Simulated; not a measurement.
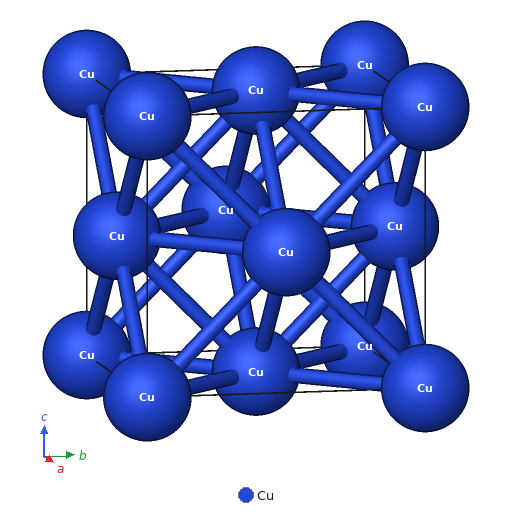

System: Cu, space group Fm-3m (No. 225). The picture shows the conventional cell.

Structure:
```
Cu
1.0
     0.00000    1.80750    1.80750
     1.80750    0.00000    1.80750
     1.80750    1.80750    0.00000
Cu
1
Direct
  0.00000 0.00000 0.00000
```

Input of one of the runs behind the figure:
```
crystal:
  lattice:
    - [0.0, 1.8075, 1.8075]
    - [1.8075, 0.0, 1.8075]
    - [1.8075, 1.8075, 0.0]
  atoms:
    - { symbol: Cu, position: [0.0, 0.0, 0.0] }
kpoints:
  mp_grid: { grid: [19, 19, 19] }
  band_path:
    path:
      - [0.0, 0.0, 0.0]
      - [0.5, 0.0, 0.5]
      - [0.625, 0.25, 0.625]
      - [0.375, 0.375, 0.75]
      - [0.0, 0.0, 0.0]
      - [0.5, 0.5, 0.5]
      - [0.5, 0.25, 0.75]
      - [0.5, 0.0, 0.5]
    npoints: 14
scf:
  occupations: { method: fermi_dirac, width: 0.08 }
hamiltonian:
  xc: pbe
  pseudopotentials: { kind: all_electron, lapw: { basis_error: 0.00025 } }
output:
  forces: true
  stress: true
  eigenvalues: true
  populations: true
  dos: { projected: true, de: 0.2, e_range: [-14, 8] }
```

Command:
```bash
dft run input.yaml --threads 1 --pin off --max-ram 3072MiB --backend cpu --events-out ev --progress --plain --runs-dir out
```

Method: periodic Kohn-Sham DFT of a crystal at fixed atoms, scaled to the stated factor times the given cell; pressure positive in compression, energy less spherical unpolarised free atoms. Level: PBE.

method all-electron LAPW; relativity scalar; k mesh 19×19×19; occupations Fermi–Dirac; smearing width 0.08 eV; basis error target 0.25 (meV/atom); nucleus Gaussian.

V(given) is 11.81 Å³/atom.

Predict the energy less free atoms and pressure against V/V(given). The V/V(given) takes the values 0.9400, 0.9405, 0.9600, 0.9700, 0.9800, 0.9900, 1.0000, 1.0100, 1.0200, 1.0300, 1.0400, 1.0600.

A third-order Birch–Murnaghan fit gives V0 = 11.95 Å³/atom, B0 = 141 GPa and B′ = 4.9. The energy less free atoms is −3.7315 eV/atom at V/V(given) 0.9400 and −3.7512 eV/atom at 1.0600; the lowest computed point is at V/V(given) 1.0100 (−3.7621 eV/atom), and no other minimum shows. The pressure falls from 12.5 GPa at V/V(given) 0.9400 to −5.8 GPa at 1.0600, and changes sign near 1.012.

```tsv
V/V(given)	energy less free atoms (eV/atom)	pressure (GPa)
0.9400	-3.7315	12.5
0.9405	-3.7320	12.4
0.9600	-3.7469	8.4
0.9700	-3.7524	6.6
0.9800	-3.7566	4.9
0.9900	-3.7596	3.2
1.0000	-3.7614	1.7
1.0100	-3.7621	0.2
1.0200	-3.7618	-1.1
1.0300	-3.7605	-2.4
1.0400	-3.7583	-3.6
1.0600	-3.7512	-5.8
```

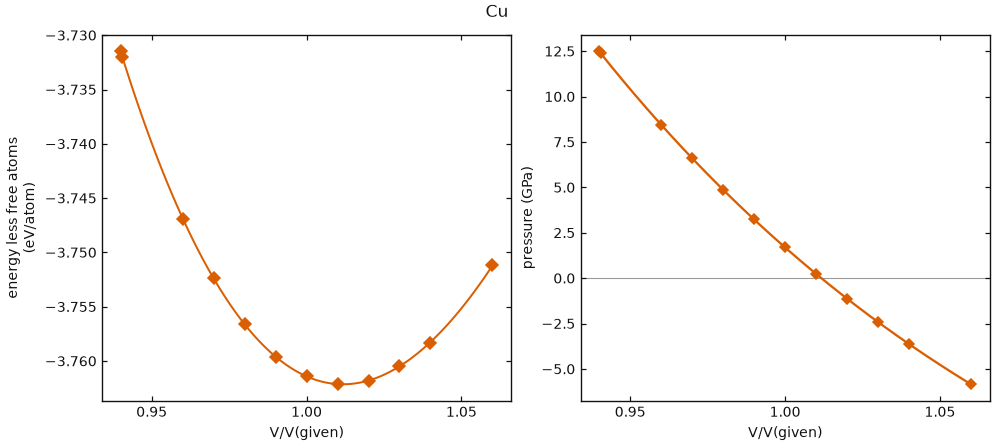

Run times: 12 timed runs behind this took 19 to 22 s of wall time each (median 20 s), on one thread of Arm Neoverse V2. The hosts were shared, so the times are rough. The program was a development build.
